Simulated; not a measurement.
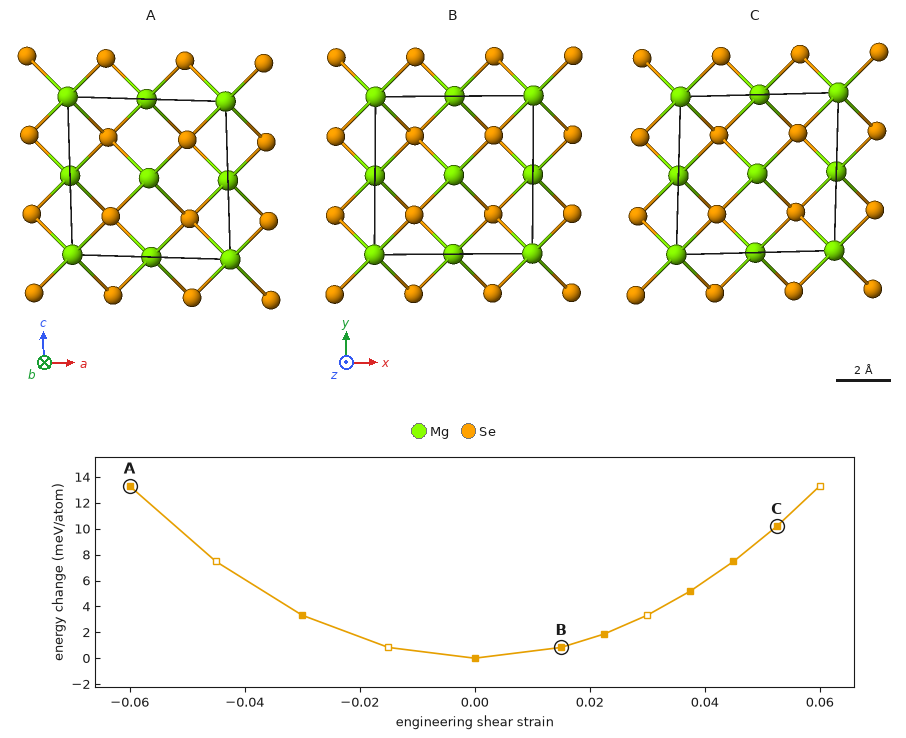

Solid MgSe (F-43m): the cell is strained in shear in the xy plane, with the atoms kept at their fractional coordinates. x, y and z are the Cartesian axes of the input. The lettered frames are marked on the plot. Hollow markers are points alike by symmetry, not computed again. A ball-and-stick model of the conventional cell (4 times the calculation's cell), seen along the b axis. Lengths and directions refer to the drawn axes.

Computed with an electronic-structure code, DFT PBE, scalar-relativistic, plane waves, PAW. (plane-wave cutoff 420 eV; k-point mesh 8 × 8 × 8; occupations gaussian; smearing width 0.05 eV; no spin polarisation). Energies (free energies at the smearing named) are counted from the cell as listed in its source, which wasn't relaxed.

> Read off the main features of the energy profile.

The lowest computed point lies at the strain 0.00 (0.0 meV/atom). The unrelaxed reference is under a pressure of 1.4 GPa. The distortion takes the space group from F-43m to Imm2. At the strain −0.06 the cell of the drawing goes a 5.938 → 5.941 Å, c 5.938 → 5.941 Å, β 90.0° → 93.4°.

The computed points:

| engineering shear strain | energy change (meV/atom) |
| --- | --- |
| −0.0600 | 13.3 |
| −0.0450 | 7.5 |
| −0.0300 | 3.3 |
| −0.0150 | 0.8 |
| 0.0000 | 0.0 |
| 0.0150 | 0.8 |
| 0.0225 | 1.9 |
| 0.0300 | 3.3 |
| 0.0375 | 5.2 |
| 0.0450 | 7.5 |
| 0.0525 | 10.2 |
| 0.0600 | 13.3 |

Points that are alike by symmetry were computed once.

Cost: 8 of the runs behind this (PBE single point; inputs of 2 atoms) needed 2.2 to 6.3 s of wall time each (median 6.1 s), on one thread (processor not recorded). The program was a development build.
